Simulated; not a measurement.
# Cs$_{3}$Tl$_{2}$Cl$_{9}$: what the fields show

```
CELL_PARAMETERS angstrom
6.39784 3.69379 6.09918
-6.39784 3.69379 6.09918
0.00000 -7.38758 6.09918
ATOMIC_POSITIONS crystal
Cs 0.41700 0.08300 0.75000
Cs 0.75000 0.41700 0.08300
Cs 0.08300 0.75000 0.41700
Cs 0.58300 0.91700 0.25000
Cs 0.91700 0.25000 0.58300
Cs 0.25000 0.58300 0.91700
Tl 0.84800 0.84800 0.84800
Tl 0.65200 0.65200 0.65200
Tl 0.15200 0.15200 0.15200
Tl 0.34800 0.34800 0.34800
Cl 0.90300 0.59700 0.75000
Cl 0.75000 0.90300 0.59700
Cl 0.59700 0.75000 0.90300
Cl 0.09700 0.40300 0.25000
Cl 0.40300 0.25000 0.09700
Cl 0.25000 0.09700 0.40300
Cl 0.08600 0.92600 0.74500
Cl 0.74500 0.08600 0.92600
Cl 0.92600 0.74500 0.08600
Cl 0.57400 0.41400 0.75500
Cl 0.41400 0.75500 0.57400
Cl 0.75500 0.57400 0.41400
Cl 0.91400 0.07400 0.25500
Cl 0.07400 0.25500 0.91400
Cl 0.25500 0.91400 0.07400
Cl 0.42600 0.58600 0.24500
Cl 0.58600 0.24500 0.42600
Cl 0.24500 0.42600 0.58600
```

Space group R-3c; not relaxed (largest force 1.1 eV/Å); computed pressure about 2 GPa in this cell.

Method: DFT, PBE, plane-wave PAW, default files, scalar-relativistic.

In a PAW calculation such maps are meaningful between the atoms, not at the nuclei.

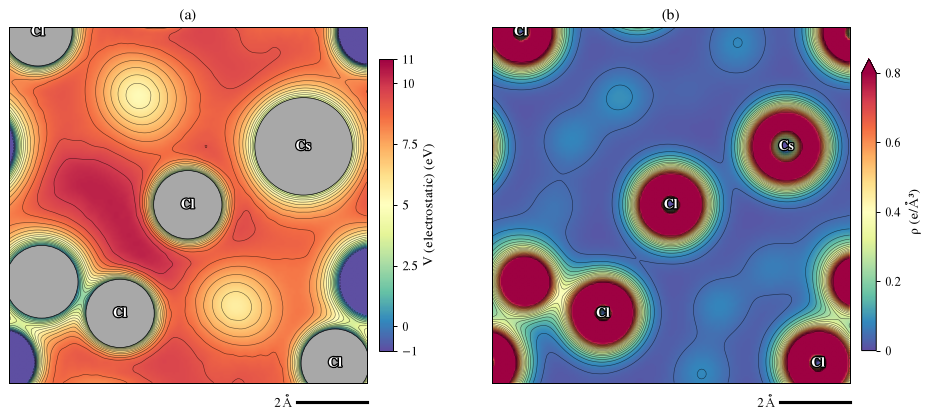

Figure 1. (a) electrostatic potential (local pseudopotential plus Hartree) felt by an electron; (b) valence electron density on the (100) plane of the calculation cell. Grey discs cover the atomic cores in the potential map.

> What do the fields say about this system?

The section cuts through Cs and Cl sites.
Atoms just off the plane (Tl, 0.6 Å away) can leave unmarked features too.
Cs–Cl (3.73 Å): the density is about 0.05 e/Å³ at the midpoint.
Between the atoms the lowest density in this plane is 0.01 e/Å³.
Outside the cores the potential energy rises away from the atoms and is highest about 1.8 Å from the nearest atoms; its zero is arbitrary.

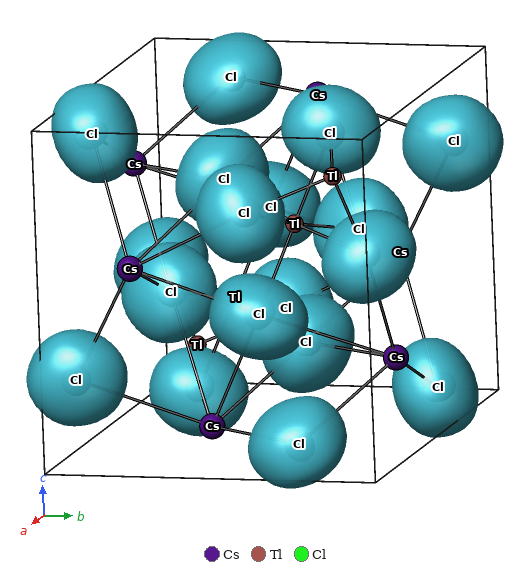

Figure 2. Isosurface of the electron localisation function at 0.7 (cyan), seen slightly off an axis. Only the valence region is drawn (cores and ρ < 0.01 e/Å³ removed). Sticks mark near contacts.

> Where are the electrons localised?

The ELF exceeds this value in 18 regions wrapped around Cl (the valence shell of each), counted in one cell of 28 atoms. Any copies at cell faces, edges or corners count once. Along the contacts the grid gives the following. Tl–Cl (2.54 Å): the ELF peaks at about 0.80 in the valence shell of Cl, 0.8 Å from its nucleus, and drops to about 0.20 between the two atoms: no localised pair shows between them. Cs–Cl (3.62 Å): the ELF is about 0.05 at the midpoint (a closed-shell, largely ionic contact).

> Does the calculation make it a metal, or give it a gap?

It is gapped, with a Kohn–Sham gap of 2.3 eV on the k-point mesh (the band edges may lie off the mesh, which would make the gap smaller).

The run behind this (28 atoms in its input) needed 62 s of wall time on 2 threads of Arm Neoverse V1, with a peak memory of 2 GiB. Command: `dft run input.yaml --threads 2 --pin off --max-ram 5120MiB --backend cpu --events-out ev --progress --plain --runs-dir out`. The host was shared with other jobs. The program was a development build.
